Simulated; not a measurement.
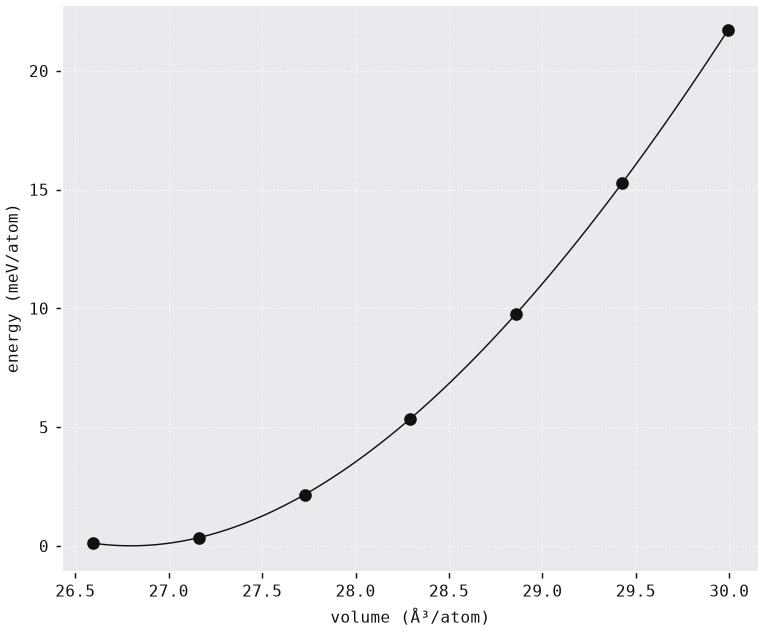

The plot gives the computed energy against volume for KCl, space group Pm-3m (No. 221).

Cell as given: a = 3.839 Å, b = 3.839 Å, c = 3.839 Å, α = 90.00°, β = 90.00°, γ = 90.00°; 2 atoms.

Method: all-electron LAPW DFT, no spin polarisation; energies at scaled volumes of the given cell, shape and fractions fixed, counted from the fit's minimum, third-order Birch-Murnaghan fit. Level: r2SCAN.

- k mesh: 7×7×7
- occupations: Fermi–Dirac
- smearing width: 0.05 eV
- potentials: all electron LAPW, scalar relativistic
- program settings: basis error eV/atom 0.001

This calculation gives: equilibrium volume 26.80 Å³/atom and bulk modulus 22.9 GPa.

Now K is replaced by Tl on all its sites, which gives TlCl in the same structure. What happens?

The equilibrium volume rises from 26.80 to 28.27 Å³/atom (+5.5 %) and the bulk modulus rises from 22.9 to 28.1 GPa (+23 %).

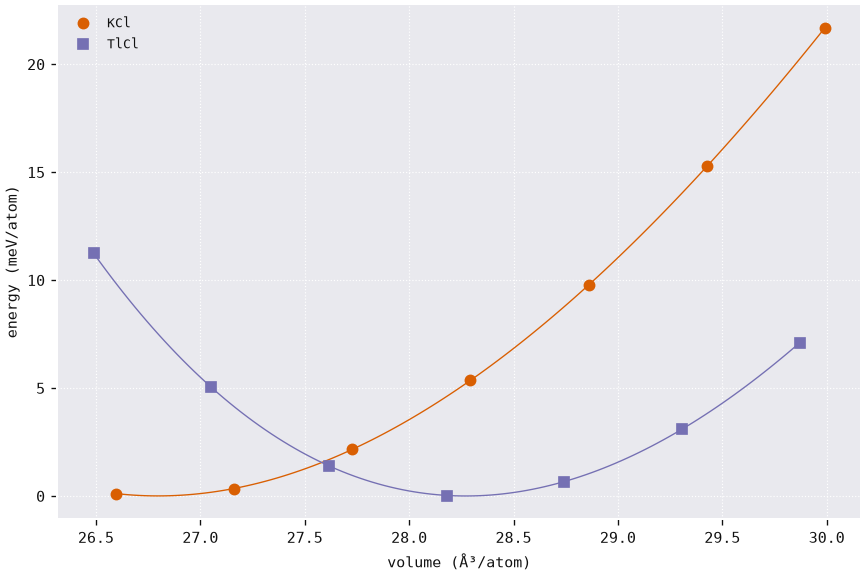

The two results together.

For TlCl, limits of the calculation: spin-orbit coupling left out, heavy elements.

V0 and the bulk modulus come from third-order Birch–Murnaghan fits.

Cost: of two timed runs behind this (r2SCAN equation of state; inputs of 2 atoms), the shorter needed 37 s of wall time and the longer 40 s, on one thread of Arm Neoverse V1 or Intel Xeon 6975P-C (Granite Rapids). The hosts were shared with other jobs. The program was a development build.
